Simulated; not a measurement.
# Geometry relaxation, with input and output: Ta2Co (part 1 of 2)

The run: geometry relaxation of Ta2Co (I4/mcm, 6 atoms in the cell). Method and program: DFT PBE, scalar-relativistic, plane waves, PAW, no spin polarisation.

The structure derives from a Materials Project entry. It belongs to a series of runs on one base structure; here: volume × 1.06, shape and atoms relaxed. Figures and captions count atoms from 1; the log counts them from 0 in places.

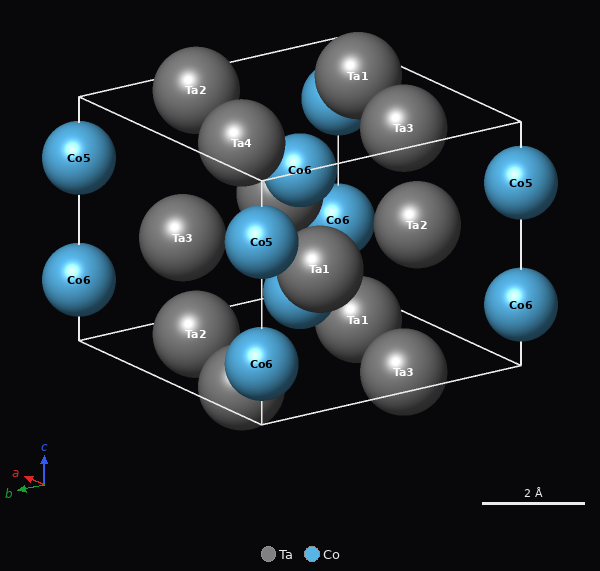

Fig. 1: The structure as given in the input (spheres-only view of the cell 2 times as large as that of the calculation, set on its symmetry axes, seen at an oblique angle; atoms are numbered from 1 in the order of the input).

### Results in brief

| quantity | value |
| --- | --- |
| outcome | converged |
| space group (tolerance 0.01 Å) | I4/mcm (140) |
| electrons treated | 86 |
| free energy | −49982.6566 eV |
| Fermi energy | 17.681 eV |
| gap on the k-point mesh | none (metallic) |
| pressure | −11.49 GPa |
| final volume | 99.07 Å³ |
| largest force (length of the vector) at the end | under 0.001 eV/Å |
| final cell | a = 5.095 Å, b = 5.095 Å, c = 5.095 Å, α = 104.38°, β = 104.38°, γ = 120.21° |
| hardware | 1 thread of Intel Xeon (Sapphire Rapids), 64 GiB of memory available, shared host |
| wall time | 86 s |
| peak memory | 0.71 GiB |

### Remarks

The run has no spin polarisation, so a magnetic state may lie lower. Spin–orbit coupling is left out, which matters for Ta. The cell is under a tension of 11.5 GPa at this level, so it is not at its equilibrium volume.

### Input file
```yaml
crystal:
  lattice:
    - [-3.1234751477, 3.1234751477, 2.5385473253]
    - [3.1234751477, -3.1234751477, 2.5385473253]
    - [3.1234751477, 3.1234751477, -2.5385473253]
  atoms:
    - { symbol: Ta, position: [0.1614511197, 0.6614511197, 0.8229022393] }
    - { symbol: Ta, position: [0.6614511197, 0.8385488803, 0.5] }
    - { symbol: Ta, position: [0.3385488803, 0.1614511197, 0.5] }
    - { symbol: Ta, position: [0.8385488803, 0.3385488803, 0.1770977607] }
    - { symbol: Co, position: [0.75, 0.75, 0.0] }
    - { symbol: Co, position: [0.25, 0.25, 0.0] }
basis:
  ecutwfc: 420
kpoints:
  mp_grid: { grid: [10, 10, 10] }
hamiltonian:
  xc: pbe
scf:
  occupations: { method: gaussian, width: 0.1 }
output:
  forces: true
  stress: true
  eigenvalues: true
  write_density: true
  write_potential: true
  elf: true
  volumetric_format: npy
relax:
  adjacent_minimum: "off"
  f_tol: 0.01
  max_steps: 30
  cell: { stress_tol: 0.1, fix: [volume] }
```

Run as:
```bash
dft run input.yaml --threads 1 --pin off --max-ram 2560MiB --backend cpu --events-out ev --progress --plain --runs-dir out
```

### What the program printed
```
Engine: dft, x86_64-unknown-linux-gnu
Pseudopotentials: kind: paw
Pseudopotential: Ta, paw, valence charge 13, recommended cutoff 420 eV (normal), Ta.paw
Pseudopotential: Co, paw, valence charge 17, recommended cutoff 420 eV (normal), Co.paw
Functional definition: PBE
  parameter kappa = 0.804
  parameter beta = 0.06672455060314922
  exchange = pbe_x(kappa = kappa, mu = beta*pi^2/3)
  correlation = pbe_c(beta = beta)
Crystal: 6 atoms, lattice volume = 99.065 Å³
Basis set: ecut = 420 eV, 1945 PW (Γ), exchange–correlation on 72×72×72 points (8 copies of the dense FFT grid, shifted against one another)
Bands: 52, of which v1, the nominal top of the filled ones, is band 43 counted from 1 (42 counted from 0)
Symmetry: 16 space group operations
Space group: I4/mcm (ITA 140), of the structure as read, at distance tolerance 4.6e-5 Å
k-points: 102 of 1000
Non-local potential: Ta, projectors of the file, l = 0: 3, l = 1: 2, l = 2: 2, l = 3: 1
Non-local potential: Co, projectors of the file, l = 0: 3, l = 1: 2, l = 2: 3, l = 3: 1
PAW form: soft (Blöchl's): semilocal exchange-correlation on the pseudo side does not see the compensation charge
PAW one-centre angular grid: Ta, 590 points (default); XC on 64 Gauss nodes
PAW one-centre angular grid: Co, 590 points (default); XC on 64 Gauss nodes
Initial density: superposition of atomic densities (neutral atoms: chi_scale 0, normalization atom), corrected by the library's trained network
Initial wavefunctions: pseudopotential atomic-orbital guess
Functional: x = pbe(κ = 0.804, μ = 0.2195149727645171), c = pbe(β = 0.06672455060314922)
SCF iter   1: F=—  HF=-49982.667204 eV  |F-HF|=—  |Δ(HF+E_count)|=         —  Δρ=8.38e-3  dr2=7.68e-2  ethr=1.77e-3  ⟨swp⟩=4.2  Hψ=17556  notcnv=0
preconditioner: auto → Kerker (q_TF=auto, 2.665 Å⁻¹)  [metal: Δε(μ)=0.007 eV  Ē_g=3.991 eV  σ=0.100 eV  W_gap=0.04  n_scr=34 (ndim 8)  ℏωp=23.0 eV  f_vac=0.000  D(μ)=5.18/eV (n_scr^D=46)]
SCF iter   2: F=—  HF=-49982.660767 eV  |F-HF|=—  |Δ(HF+E_count)|=   6.44e-3  Δρ=4.83e-3  dr2=3.61e-2  ethr=8.94e-5  ⟨swp⟩=1.2  Hψ=6160  notcnv=0
SCF iter   3: F=—  HF=-49982.656440 eV  |F-HF|=—  |Δ(HF+E_count)|=   4.33e-3  Δρ=7.50e-4  dr2=7.96e-4  ethr=4.19e-5  ⟨swp⟩=1.4  Hψ=5117  notcnv=0
SCF iter   4: F=—  HF=-49982.656294 eV  |F-HF|=—  |Δ(HF+E_count)|=   1.46e-4  Δρ=2.27e-4  dr2=5.58e-5  ethr=9.25e-7  ⟨swp⟩=2.0  Hψ=7023  notcnv=0
SCF iter   5: F=—  HF=-49982.656279 eV  |F-HF|=—  |Δ(HF+E_count)|=   1.55e-5  Δρ=1.23e-4  dr2=1.20e-5  ethr=6.49e-8  ⟨swp⟩=2.3  Hψ=7789  notcnv=0
SCF iter   6: F=—  HF=-49982.656278 eV  |F-HF|=—  |Δ(HF+E_count)|=   3.67e-7  Δρ=4.29e-5  dr2=1.49e-6  ethr=1.40e-8  ⟨swp⟩=2.0  Hψ=6369  notcnv=0
SCF iter   7: F=-49982.656278 eV  HF=-49982.656278 eV  |F-HF|=1.67e-8  |Δ(HF+E_count)|=   6.63e-8  Δρ=7.57e-6  dr2=3.73e-8  ethr=1.16e-10  ⟨swp⟩=12.0  Hψ=36403  notcnv=0
SCF 1 converged in 7 iterations: F = -49982.656278 eV  dr2 = 3.73e-8
  greatest PAW one-centre occupation: 1.000 electrons in one spin orbital (limit 2), on the Co atom at site 5 (counted from 0), in its partial waves of l = 0
relax step   1: F+E_penalty+E_count = -49982.65627841 eV  Δ(F+E_penalty+E_count) = +0.000e0 eV  max|allowed force component| = 3.918e-2 eV/Å  Δτ_max = 0.0000 Å  P = -11.532 GPa  Ω = 99.065 Å³  fix = [volume]  reactions: volume -11.532 GPa  (7 SCF iters, dr2 threshold 1.00e-7 eV, accepted)
Initial density: handed on by an earlier stage of this run
Initial wavefunctions: those handed on with the density
iter 1 solved again at ethr=5.61e-6 eV; its pass at ethr=3.10e-3 eV (dr2=4.82e-3 eV) is discarded
SCF iter   1: F=—  HF=-49982.654483 eV  |F-HF|=—  |Δ(HF+E_count)|=         —  Δρ=1.65e-3  dr2=4.52e-3  ethr=5.61e-6  ⟨swp⟩=2.0  Hψ=19553  notcnv=0
preconditioner: auto → Kerker (q_TF=auto, 2.665 Å⁻¹)  [metal: Δε(μ)=0.005 eV  Ē_g=4.025 eV  σ=0.100 eV  W_gap=0.03  n_scr=34 (ndim 8)  ℏωp=23.0 eV  f_vac=0.000  D(μ)=5.37/eV (n_scr^D=46)]
SCF iter   2: F=—  HF=-49982.654110 eV  |F-HF|=—  |Δ(HF+E_count)|=   3.73e-4  Δρ=9.39e-4  dr2=1.72e-3  ethr=5.26e-6  ⟨swp⟩=1.0  Hψ=5304  notcnv=0
SCF iter   3: F=—  HF=-49982.653851 eV  |F-HF|=—  |Δ(HF+E_count)|=   2.58e-4  Δρ=1.27e-4  dr2=2.42e-5  ethr=2.00e-6  ⟨swp⟩=2.0  Hψ=6666  notcnv=0
SCF iter   4: F=—  HF=-49982.653839 eV  |F-HF|=—  |Δ(HF+E_count)|=   1.18e-5  Δρ=7.08e-5  dr2=3.48e-6  ethr=2.82e-8  ⟨swp⟩=2.0  Hψ=7116  notcnv=0
iter 5 did not close the SCF: its close was put off for the readings that it lacked (scf_convergence_deferred on its scf_iter line)
SCF iter   5: F=-49982.653839 eV  HF=-49982.653839 eV  |F-HF|=2.74e-8  |Δ(HF+E_count)|=   4.36e-7  Δρ=9.75e-6  dr2=7.86e-8  ethr=4.05e-9  ⟨swp⟩=2.0  Hψ=6175  notcnv=0
SCF iter   6: F=-49982.653839 eV  HF=-49982.653839 eV  |F-HF|=1.56e-8  |Δ(HF+E_count)|=  1.24e-10  Δρ=4.98e-6  dr2=2.41e-8  ethr=9.14e-11  ⟨swp⟩=6.9  Hψ=33471  notcnv=0
SCF 2 converged in 6 iterations: F = -49982.653839 eV  dr2 = 2.41e-8
relax step   2: F+E_penalty+E_count = -49982.65383903 eV  Δ(F+E_penalty+E_count) = +2.439e-3 eV  max|allowed force component| = 1.099e-1 eV/Å  Δτ_max = 0.0121 Å  P = -11.368 GPa  Ω = 99.065 Å³  energy of the carried Pulay correction = +1.628e-17 eV  fix = [volume]  (6 SCF iters, dr2 threshold 9.59e-8 eV, rejected (line search))
iter 1 solved again at ethr=2.86e-6 eV; its pass at ethr=3.10e-3 eV (dr2=2.46e-3 eV) is discarded
SCF iter   1: F=—  HF=-49982.656983 eV  |F-HF|=—  |Δ(HF+E_count)|=         —  Δρ=1.21e-3  dr2=2.45e-3  ethr=2.86e-6  ⟨swp⟩=2.0  Hψ=19532  notcnv=0
preconditioner: auto → Kerker (q_TF=auto, 2.665 Å⁻¹)  [metal: Δε(μ)=0.002 eV  Ē_g=4.012 eV  σ=0.100 eV  W_gap=0.01  n_scr=34 (ndim 8)  ℏωp=23.0 eV  f_vac=0.000  D(μ)=5.28/eV (n_scr^D=46)]
SCF iter   2: F=—  HF=-49982.656780 eV  |F-HF|=—  |Δ(HF+E_count)|=   2.03e-4  Δρ=6.91e-4  dr2=9.29e-4  ethr=2.85e-6  ⟨swp⟩=1.0  Hψ=5304  notcnv=0
SCF iter   3: F=—  HF=-49982.656637 eV  |F-HF|=—  |Δ(HF+E_count)|=   1.44e-4  Δρ=9.27e-5  dr2=1.27e-5  ethr=1.08e-6  ⟨swp⟩=2.0  Hψ=6714  notcnv=0
SCF iter   4: F=—  HF=-49982.656635 eV  |F-HF|=—  |Δ(HF+E_count)|=   1.87e-6  Δρ=5.00e-5  dr2=1.72e-6  ethr=1.48e-8  ⟨swp⟩=2.0  Hψ=7081  notcnv=0
SCF iter   5: F=—  HF=-49982.656634 eV  |F-HF|=—  |Δ(HF+E_count)|=   9.02e-7  Δρ=6.52e-6  dr2=3.47e-8  ethr=2.00e-9  ⟨swp⟩=2.4  Hψ=7444  notcnv=0
SCF iter   6: F=—  HF=-49982.656634 eV  |F-HF|=—  |Δ(HF+E_count)|=   1.78e-9  Δρ=3.50e-6  dr2=1.21e-8  ethr=4.03e-11  ⟨swp⟩=2.3  Hψ=9126  notcnv=0
SCF iter   7: F=—  HF=-49982.656634 eV  |F-HF|=—  |Δ(HF+E_count)|=   1.52e-9  Δρ=7.30e-7  dr2=1.85e-10  ethr=1.00e-12  ⟨swp⟩=5.4  Hψ=29962  notcnv=0
SCF iter   8: F=-49982.656634 eV  HF=-49982.656634 eV  |F-HF|=5.82e-11  |Δ(HF+E_count)|=  8.73e-11  Δρ=3.52e-7  dr2=9.35e-11  ethr=1.00e-12  ⟨swp⟩=6.0  Hψ=25350  notcnv=0
SCF 3 converged in 8 iterations: F = -49982.656634 eV  dr2 = 9.35e-11
relax step   3: F+E_penalty+E_count = -49982.65663383 eV  Δ(F+E_penalty+E_count) = -3.554e-4 eV  max|allowed force component| = 2.632e-4 eV/Å  Δτ_max = 0.0032 Å  P = -11.492 GPa  Ω = 99.065 Å³  energy of the carried Pulay correction = +4.885e-17 eV  fix = [volume]  reactions: volume -11.492 GPa  (8 SCF iters, accepted)
Initial wavefunctions: pseudopotential atomic-orbital guess (no wavefunctions were taken with the density)
iter 1 solved again at ethr=2.30e-7 eV; its pass at ethr=3.10e-3 eV (dr2=1.98e-4 eV) is discarded
SCF iter   1: F=—  HF=-49982.656639 eV  |F-HF|=—  |Δ(HF+E_count)|=         —  Δρ=2.08e-6  dr2=2.19e-9  ethr=2.30e-7  ⟨swp⟩=3.2  Hψ=30939  notcnv=0
eigensolver tolerance schedule: the retry pair's looser diagonalisation over-reported the residual by 90175.32 of it (diagonalisation noise at an unbounded share of the residual, at the tolerance the schedule requests for it); recorded, not acted on — ethr = c·dr2/N_el stays at c = 1.0e-1
preconditioner: auto → Kerker (q_TF=auto, 2.665 Å⁻¹)  [metal: Δε(μ)=0.013 eV  Ē_g=4.017 eV  σ=0.100 eV  W_gap=0.07  n_scr=34 (ndim 8)  ℏωp=23.0 eV  f_vac=0.000  D(μ)=5.28/eV (n_scr^D=46)]
SCF iter   2: F=—  HF=-49982.656634 eV  |F-HF|=—  |Δ(HF+E_count)|=   5.74e-6  Δρ=1.20e-6  dr2=7.14e-10  ethr=2.55e-12  ⟨swp⟩=4.2  Hψ=15171  notcnv=0
iter 3 did not close the SCF: its close was put off for the readings that it lacked (scf_convergence_deferred on its scf_iter line)
SCF iter   3: F=-49982.656634 eV  HF=-49982.656634 eV  |F-HF|=9.46e-11  |Δ(HF+E_count)|=  9.46e-11  Δρ=5.66e-7  dr2=1.48e-10  ethr=1.00e-12  ⟨swp⟩=1.0  Hψ=5304  notcnv=0
iter 4 did not close the SCF: its close was put off for the readings that it lacked (scf_convergence_deferred on its scf_iter line)
SCF iter   4: F=-49982.656634 eV  HF=-49982.656634 eV  |F-HF|=4.37e-11  |Δ(HF+E_count)|=  2.18e-11  Δρ=2.58e-7  dr2=5.67e-11  ethr=1.00e-12  ⟨swp⟩=1.5  Hψ=6090  notcnv=0
iter 5 did not close the SCF: its close was put off for the readings that it lacked (scf_convergence_deferred on its scf_iter line)
SCF iter   5: F=-49982.656634 eV  HF=-49982.656634 eV  |F-HF|=7.28e-12  |Δ(HF+E_count)|=    0.00e0  Δρ=4.68e-8  dr2=2.77e-12  ethr=1.00e-12  ⟨swp⟩=1.0  Hψ=5304  notcnv=0
iter 6 did not close the SCF: its close was put off for the readings that it lacked (scf_convergence_deferred on its scf_iter line)
SCF iter   6: F=-49982.656634 eV  HF=-49982.656634 eV  |F-HF|=2.18e-11  |Δ(HF+E_count)|=  7.28e-12  Δρ=1.03e-8  dr2=1.19e-13  ethr=1.00e-12  ⟨swp⟩=1.0  Hψ=5304  notcnv=0
SCF iter   7: F=-49982.656634 eV  HF=-49982.656634 eV  |F-HF|=2.91e-11  |Δ(HF+E_count)|=  2.18e-11  Δρ=1.41e-8  dr2=1.06e-13  ethr=1.00e-12  ⟨swp⟩=3.1  Hψ=17376  notcnv=0
SCF 4 converged in 7 iterations: F = -49982.656634 eV  dr2 = 1.06e-13
relax step   4: F+E_penalty+E_count = -49982.65663376 eV  Δ(F+E_penalty+E_count) = +7.313e-8 eV  max|allowed force component| = 2.643e-4 eV/Å  Δτ_max = 0.0000 Å  P = -11.492 GPa  Ω = 99.065 Å³  fix = [volume]  reactions: volume -11.492 GPa  stress off target by 2.96e-3 GPa on what of the cell is left free  SCF on the basis re-selected at this cell (its energy is not comparable with the rows above)  (7 SCF iters)
```

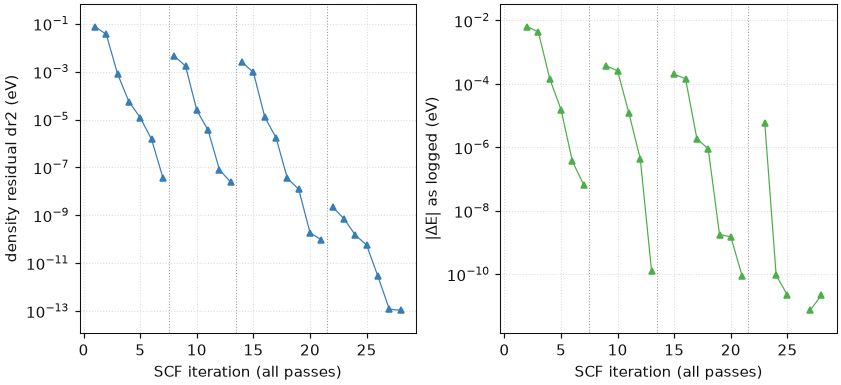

Fig. 2: Convergence of the self-consistent field: density residual dr2 and size of the energy change against the SCF iteration. The dotted lines part the SCF passes of the relaxation: geometry steps, rejected trials and re-solves on a re-selected basis. The passes take 7, 6, 8 and 7 iterations.

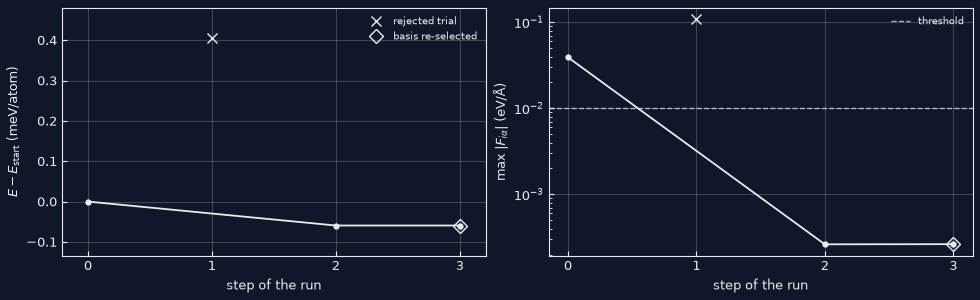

Fig. 3: Progress of the relaxation, step by step (the first geometry is step 0 here and step 1 in the log). No atom moves by more than 0.005 Å relative to the cell. The energy falls by 0.1 meV per atom in 2 geometry steps. The largest force component goes from 0.039 to 0.00026 eV/Å. The pressure goes from −11.53 to −11.49 GPa. The line search rejected the trial step at point 1 (counted from 0) and went back. A last SCF at the same geometry on a re-selected plane-wave basis shifts the energy by next to nothing (0.0 meV per atom).
